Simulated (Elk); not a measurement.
Read the following structure.

```xyz
2
Lattice="3.9156 0.0000 0.0000 0.0000 3.9156 0.0000 0.0000 0.0000 3.9156" Properties=species:S:1:pos:R:3 pbc="T T T"
Pr    0.0000    0.0000    0.0000
Tl    1.9578    1.9578    1.9578
```

### What does this file describe?

The material is PrTl. Space group Pm-3m (No. 221), lattice primitive cubic. It belongs to the family called caesium chloride (CsCl, B2) type. One cell contains 1 Pr, 1 Tl, 2 atoms in all. The Pr atoms are each bonded to eight Tl in a cubic arrangement at 3.39 Å. Around each Tl lie eight Pr in a cubic arrangement at 3.39 Å. The bonds build a three-dimensional framework.

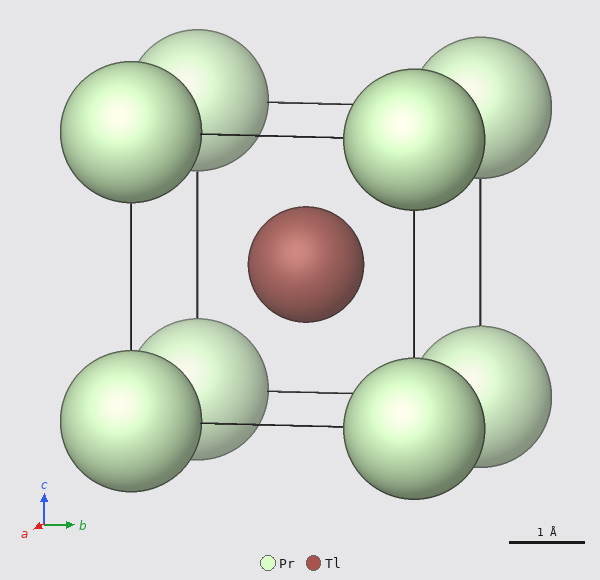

This spheres-only model is shown slightly off an axis. The frame is the conventional unit cell; atoms at its boundary are shown with their periodic copies.

It derives from a structure listed in the Materials Project. Earlier steps of the study may have refined or changed the cell and positions. It went into a calculation with Elk.

Time and hardware: the Elk run behind this (2 atoms in its input) took 3.8 min of wall time on one thread (processor not recorded). Command: `OMP_NUM_THREADS=1 elk`.
